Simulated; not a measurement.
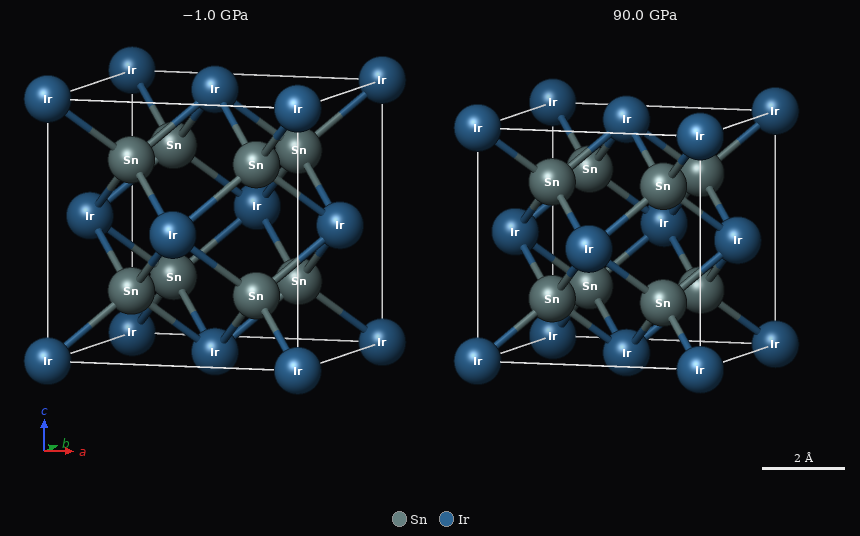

Solid Sn₂Ir (set up in Fm-3m), relaxed (cell and atoms) at several target pressures. The picture shows the first and the last member. Style: ball-and-stick. Shown: the conventional cell (4 times the calculation's cell), slightly off an axis. Lengths and directions refer to the drawn axes.

Computed with an electronic-structure code: DFT PBE, scalar-relativistic, plane waves, PAW. Set-up: plane-wave cutoff 420 eV; k-point mesh 12 × 12 × 12; occupations gaussian; smearing width 0.1 eV; no spin polarisation; cell and atoms relaxed; force threshold 0.008 eV/Å.

```tsv
pressure (GPa)	volume (Å³/atom)	a (Å)
−1.0	22.428	6.456
0.0	22.217	6.436
1.0	22.013	6.416
4.0	21.479	6.364
12.0	20.354	6.251
25.0	19.081	6.118
50.0	?	?
90.0	15.793	5.744
```

Question: One row is withheld. What does the calculation give there?

Answer: Murnaghan's form V = V₀(1 + B′P/B₀)^(−1/B′), with V₀ = 22.217 Å³ from the row at zero pressure, fits the other rows with B₀ = 114 GPa and B′ = 4.40 (largest miss 0.026 Å³). At 50.0 GPa it gives 22.217 × (1 + 4.40 × 50.0/114)^(−1/4.40) = 17.401 Å³ per atom. The calculation gives 17.439 Å³/atom (a = 5.937 Å). The estimate is 0.038 Å³/atom too low. From the first member to the last: Ir–Sn 2.796 → 2.487 Å.

The whole series:

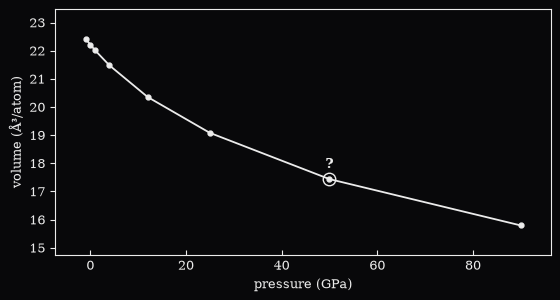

Cost: 8 of the runs behind this (inputs of 3 atoms) needed 15 to 40 s of wall time each (median 27 s), on one thread of Arm Neoverse V1 (where recorded). For example: PBE cell relaxation, 40 s. Launch command of the longest: `dft run input.yaml --threads 1 --pin off --max-ram 2560MiB --backend cpu --events-out ev --progress --plain --runs-dir out`. Some hosts were shared with other jobs. The program was a development build.
